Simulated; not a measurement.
System: SiGe (space group P6_3mc).

How it was computed, with an electronic-structure code: plane-wave DFT, no spin polarisation; energies at scaled volumes of the given cell, shape and fractions fixed, counted from the fit's minimum, third-order Birch-Murnaghan fit. All runs: no spin polarisation.

- k mesh: 8×8×4
- occupations: Fermi–Dirac
- smearing width: 0.05 eV
- potentials: built-in PAW

Settings that differ: r2SCAN: density cutoff 2000 eV, wave cutoff 500 eV; LDA: density cutoff 1680 eV, wave cutoff 420 eV.

Predict the pressure against volume, with one curve for each functional. The cases: r2SCAN; LDA.

The fitted equilibrium volumes, smallest first, are LDA 20.736, r2SCAN 21.300 Å³/atom. The fitted bulk moduli, smallest first, are r2SCAN 84.4, LDA 85.0 GPa. For r2SCAN, the pressure falls from 6.03 GPa at volume 20.01 Å³/atom to −4.29 GPa at 22.57 Å³/atom, and changes sign near 21.30 Å³/atom. For LDA, the pressure falls from 3.27 GPa at volume 20.01 Å³/atom to −5.93 GPa at 22.57 Å³/atom, and changes sign near 20.74 Å³/atom.

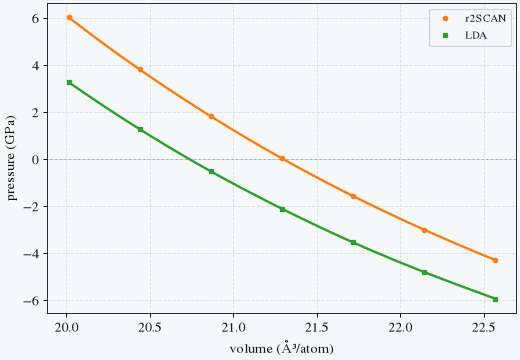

Limits of the calculation: the atomic fractions, and in a volume scan the shape, are frozen while scaling, which makes layered, chain and framework solids too stiff.

Wall times with 4 atoms in the input: LDA single point (7 runs), 4 to 6.4 s each; r2SCAN single point (7 runs), 9.9 to 15 s each; LDA equation of state, 34 s; r2SCAN equation of state, 77 s. They ran on 2 threads of Arm Neoverse N1. This isn't a like-for-like benchmark. The hosts were shared with other jobs. The program was a development build.
